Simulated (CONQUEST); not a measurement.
# A series of single points on In

System: In (2 atoms in the cell).
Method: Kohn-Sham DFT of a periodic cell, PBEsol, PseudoDojo NC PBEsol, no spin polarisation (CONQUEST 1.3).

The 7 runs differ only in the geometry, by an even scaling of the cell at fixed fractional positions. The structure derives from an entry of the Crystallography Open Database.

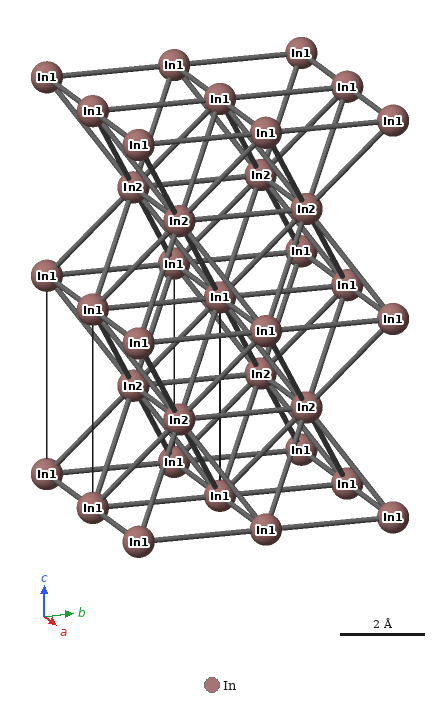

Figure 1. The structure of run 4 (ball-and-stick view of the cell of the calculation, repeated 2 × 2 × 2, seen slightly off an axis; atoms are numbered from 1 in the order of the input).

### Input of run 4
```
IO.Title In
IO.Coordinates coords.dat
IO.FractionalAtomicCoords T
IO.Iprint 2
IO.Iprint_init 1
General.NumberOfSpecies 1
General.PseudopotentialType hamann
AtomMove.TypeOfRun static
AtomMove.FullStress T
Grid.PointsAlongX 32
Grid.PointsAlongY 32
Grid.PointsAlongZ 48
DM.SolutionMethod diagon
Diag.MPMesh T
Diag.GammaCentred T
Diag.MPMeshX 8
Diag.MPMeshY 8
Diag.MPMeshZ 6
Diag.kT 0.00183747
minE.SCTolerance 1e-6
SC.MaxIters 100
IO.AtomChargeOutput T
%block ChemicalSpeciesLabel
1 114.820 In
%endblock
```

Command:
```bash
OMP_NUM_THREADS=1 Conquest
```

Lattice vectors (Å) and fractional positions of run 4:
```
   3.250940    0.000000    0.000000
   0.000000    3.250940    0.000000
   0.000000    0.000000    4.947400
In  0.000000  0.000000  0.000000
In  0.500000  0.500000  0.500000
```

Run 3 has the same physical settings and fractional positions; its lattice vectors (Å) are:
```
   3.229121    0.000000    0.000000
   0.000000    3.229121    0.000000
   0.000000    0.000000    4.914195
```

### Results, with one run withheld

```tsv
run	volume per atom (Å³)	free energy per atom, from the lowest run given (meV)	pressure (GPa)
1	24.575	11.59	2.57
2	25.098	4.34	1.95
3	25.621	?	?
4	26.144	0.00	−0.02
5	26.666	1.51	−0.90
6	27.189	5.22	−1.34
7	27.712	10.69	−2.07
```

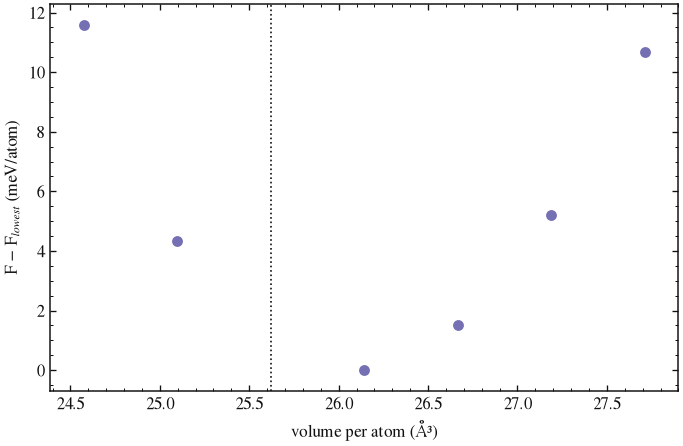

Figure 2. Free energy per atom of the runs given; the dotted line marks run 3.

Estimate the energy of run 3 from the others.

A cubic polynomial in V^(−2/3) (the Birch–Murnaghan form), fitted to the 6 runs given, misses them by at most 0.10 meV per atom. With x = V^(−2/3) − 0.11339 Å⁻², it reads F = −0.043218 − 476.06 x + 5.3354e+05 x² + 8.8988e+06 x³ (meV per atom). At run 3 it gives 0.70 meV per atom, and the run itself gives 0.62. The slope of the fit gives a pressure −dF/dV of 0.66 GPa there, and the run prints 0.44 GPa. The two needn't agree exactly: the fit is approximate, and the printed stress carries an error of its own. The fit has its minimum at 26.038 Å³ per atom, where V d²F/dV² gives 38.6 GPa. Cell shape and fractional positions are held, so this is the stiffness under even scaling; the relaxed bulk modulus wasn't computed.

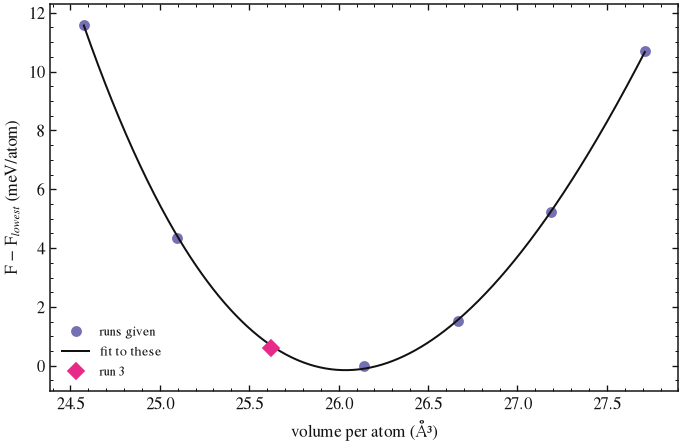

Figure 3. The fit and the withheld run.

### Some lines of the output (run 3)
```
[...]
          DFT Total Energy                 :      -132.565843141506036 Ha
          Free Energy (E-TS)               :      -132.571620530520931 Ha
          DFT Total Energy                 :      -132.570791215056857 Ha
          Free Energy (E-TS)               :      -132.571393617163494 Ha
          DFT Total Energy                 :      -132.570933998865229 Ha
          Free Energy (E-TS)               :      -132.571391569250409 Ha
          DFT Total Energy                 :      -132.570934530864406 Ha
          Free Energy (E-TS)               :      -132.571392102133728 Ha
          DFT Total Energy                 :      -132.570935126051069 Ha
          Free Energy (E-TS)               :      -132.571391567583220 Ha
          DFT Total Energy                 :      -132.570934621633768 Ha
      | Free Energy as E-TS      =      -132.571391567583220 Ha
      |* DFT total energy        =      -132.570934621633768 Ha
    force: Average pressure:      0.43902976 GPa
```

Notes: With a small basis of atomic orbitals these values can differ much from converged plane-wave results.

Timing: 7 timed runs behind this (PBEsol equation of state) took 36 to 52 s of wall time each (median 39 s), on one thread of Intel Xeon 6975P-C (Granite Rapids). The hosts were shared with other jobs.
